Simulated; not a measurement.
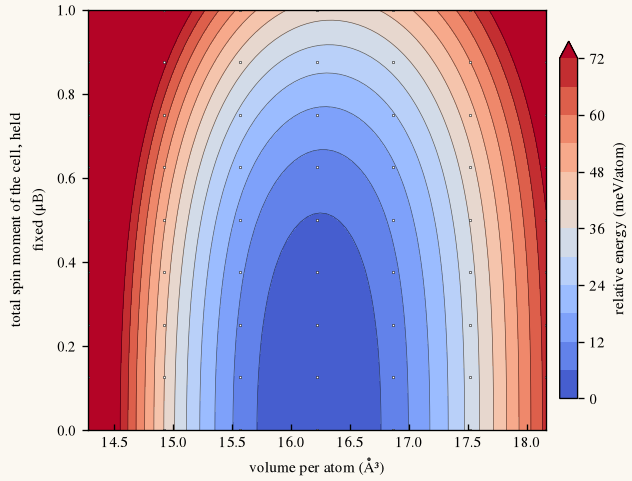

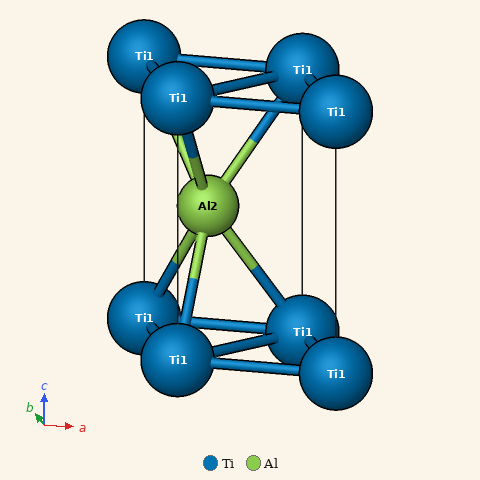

Energy landscape of TiAl (P-6m2, No. 187; 2 atoms in the cell). The energy is mapped over volume and a fixed ferromagnetic moment. First axis: volume per atom. Second axis: total spin moment of the cell, held fixed. Nothing is relaxed (shape and fractional coordinates fixed). Grid: 7 × 9 points. Points are written as (first, second). All energies are given in meV/atom relative to the lowest grid point. The moment is held fixed and parallel; antiferromagnetic orders weren't tried. The calculation used DFT PBEsol, scalar-relativistic, plane waves, PAW. Settings: cutoff 520 eV, k-mesh 21×21×12 in the order of the run's cell vectors, gaussian smearing 0.15 eV.

Drawn: filled contours, dots at the grid points, one colour for all values above the top of the scale. Between grid points the surface is interpolated. The second picture is the structure at the lowest point.

**What does the map say about the system?**

The lowest grid point is at (16.22 Å³, 0.000 μB). It lies on the edge of the map, which is a mirror line here (the non-magnetic state). The highest grid point, (14.27 Å³, 1.000 μB), lies 152 meV/atom above the lowest.

The whole map (63 points run) took 28 min on 2 threads of Arm Neoverse V1, with other jobs on the host.

PAW datasets: the set soft_1.
